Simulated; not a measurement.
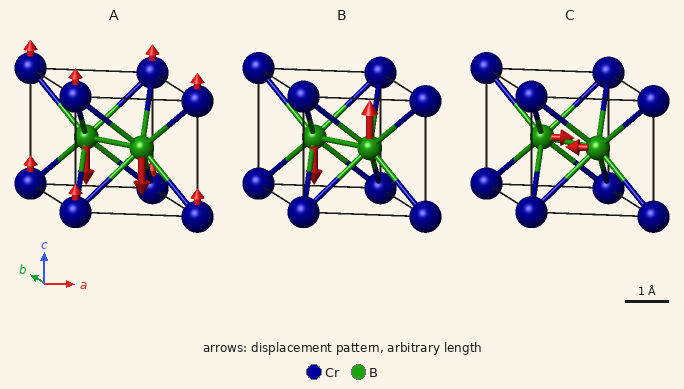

Three optical modes of crystalline CrB2 at 0.98 times its rest volume at the zone centre, in no order (one member of each degenerate set). The red arrows are the displacements of the atoms (eigenvector over the root of the mass), of arbitrary overall length and sign. A ball-and-stick model of the cell of the calculation, seen slightly off an axis.

The calculation used an electronic-structure code, DFT LDA, scalar-relativistic, plane waves, PAW. (plane-wave cutoff 420 eV; k-point mesh 18 × 18 × 14; occupations fermi dirac; smearing width 0.15 eV; no spin polarisation)

The frequencies depend somewhat on the k-mesh and the smearing.

> Rank the modes by frequency, softest first.

A (472 cm⁻¹), B (567 cm⁻¹), C (970 cm⁻¹). A, A₂u: The B sublattice moves against the Cr sublattice, along c; the kinetic energy is shared as B 71 %, Cr 29 %. B, B₁g: The Cr atoms stay at rest; all motion is along c; atoms of one kind move against one another, with no net shift of their sublattice. C, E₂g: The Cr atoms stay at rest; all motion is along a; atoms of one kind move against one another, with no net shift of their sublattice; it stretches short B–B bonds (1.69 Å). The crystal is metallic in this run.

Limits of the set-up: an element that often carries a moment was run without spin polarisation.

The LDA phonon run behind this took 68 s (wall time) on one thread of Arm Neoverse V2, with a peak memory of 1 GiB. The command was `dft run input.yaml --threads 1 --pin off --max-ram 3072MiB --backend cpu --events-out ev --progress --plain --runs-dir out`. The host was shared, and the program was a development build.
